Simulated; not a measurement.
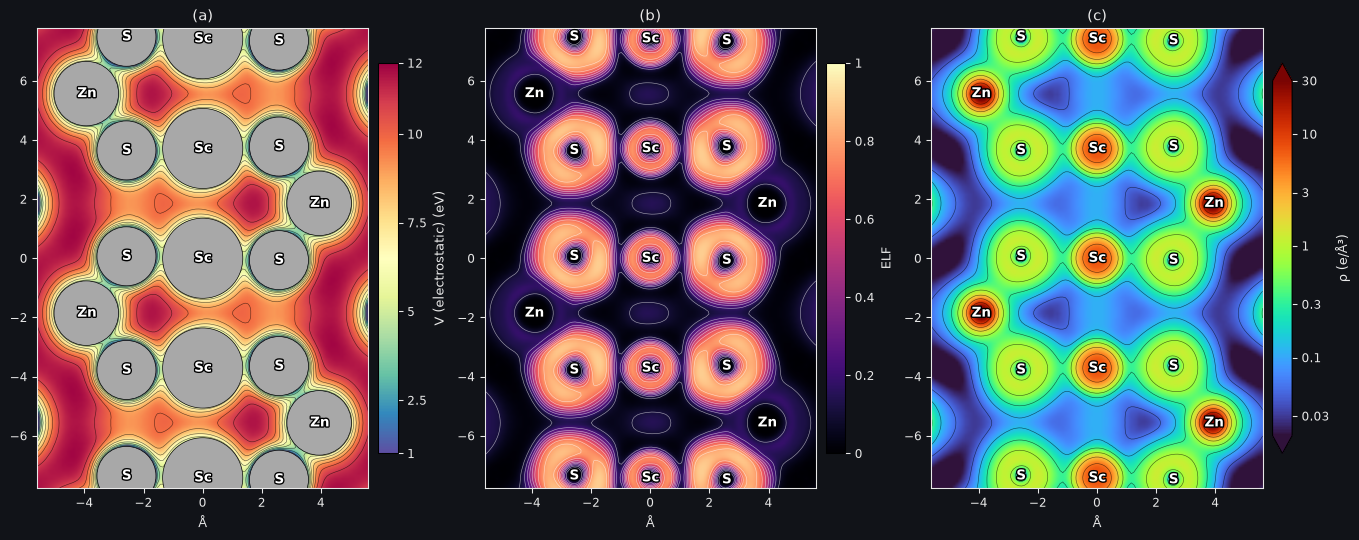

The picture shows: Sc2ZnS4. (a) electrostatic potential (local pseudopotential plus Hartree) felt by an electron; (b) electron localisation function; (c) valence electron density on the (110) plane of the conventional cell. Grey discs cover the atomic cores in the potential map.

Space group Fd-3m; a cell that goes back to a database of computed crystals (as listed there, or changed since), not necessarily the ambient phase.

Theory: DFT, PBE, plane-wave PAW, default files, scalar-relativistic, frozen cores.

In a PAW calculation such maps are meaningful between the atoms, not at the nuclei.

Input

```
crystal:
  lattice:
    - [0.0, 5.2502011334, 5.2502011334]
    - [5.2502011334, 0.0, 5.2502011334]
    - [5.2502011334, 5.2502011334, 0.0]
  atoms:
    - { symbol: Sc, position: [0.125, 0.625, 0.625] }
    - { symbol: Sc, position: [0.625, 0.125, 0.625] }
    - { symbol: Sc, position: [0.625, 0.625, 0.125] }
    - { symbol: Sc, position: [0.625, 0.625, 0.625] }
    - { symbol: Zn, position: [0.25, 0.25, 0.25] }
    - { symbol: Zn, position: [0.0, 0.0, 0.0] }
    - { symbol: S, position: [0.86183253, 0.3793891567, 0.3793891567] }
    - { symbol: S, position: [0.3793891567, 0.86183253, 0.3793891567] }
    - { symbol: S, position: [0.3793891567, 0.3793891567, 0.86183253] }
    - { symbol: S, position: [0.3793891567, 0.3793891567, 0.3793891567] }
    - { symbol: S, position: [0.38816747, 0.8706108433, 0.8706108433] }
    - { symbol: S, position: [0.8706108433, 0.38816747, 0.8706108433] }
    - { symbol: S, position: [0.8706108433, 0.8706108433, 0.38816747] }
    - { symbol: S, position: [0.8706108433, 0.8706108433, 0.8706108433] }
kpoints:
  mp_grid: { grid: [5, 5, 5] }
scf:
  occupations: { method: fermi_dirac, width: 0.02 }
hamiltonian:
  xc: pbe
  pseudopotentials: { kind: paw, frozen_core: stored }
output:
  forces: true
  stress: true
  populations: true
  efg: { quadrupole_moments_barn: { Sc: -0.22, Zn: 0.122, S: -0.0694 } }
  write_density: true
  write_potential: true
  elf: true
  volumetric_format: npy
```

Command:

```sh
dft run input.yaml --threads 1 --pin off --max-ram 3072MiB --backend cpu --events-out ev --progress --plain --runs-dir out
```

Below, planes, directions and counts refer to the conventional cell (a = 10.50 Å, b = 10.50 Å, c = 10.50 Å, α = 90.00°, β = 90.00°, γ = 90.00°).

> What do the fields say about this system?

The plane passes through Sc, Zn and S nuclei.
Zn–S (2.35 Å): ρ at the midpoint is about 0.48 e/Å³; the ELF peaks at about 0.90 in the valence shell of S, 0.8 Å from its nucleus, and is about 0.55 at the midpoint.
Sc–S (2.58 Å): the density is about 0.35 e/Å³ at the midpoint; the ELF peaks at about 0.90 in the valence shell of S, 0.8 Å from its nucleus, and is about 0.45 at the midpoint.
Between the atoms the lowest density in this plane is 0.01 e/Å³.
The features right at Sc lie inside the PAW spheres, where the map follows smoothed inner orbitals and isn't to be read closely.
Outside the cores the potential energy rises away from the atoms and is highest about 2.0 Å from the nearest atoms; its zero is arbitrary.

Run time: the run behind this (14 atoms in its input) took 13 s on one thread of Intel Xeon Platinum 8488C (Sapphire Rapids), with a peak memory of 0.67 GiB. The host was shared, and the program was a development build.
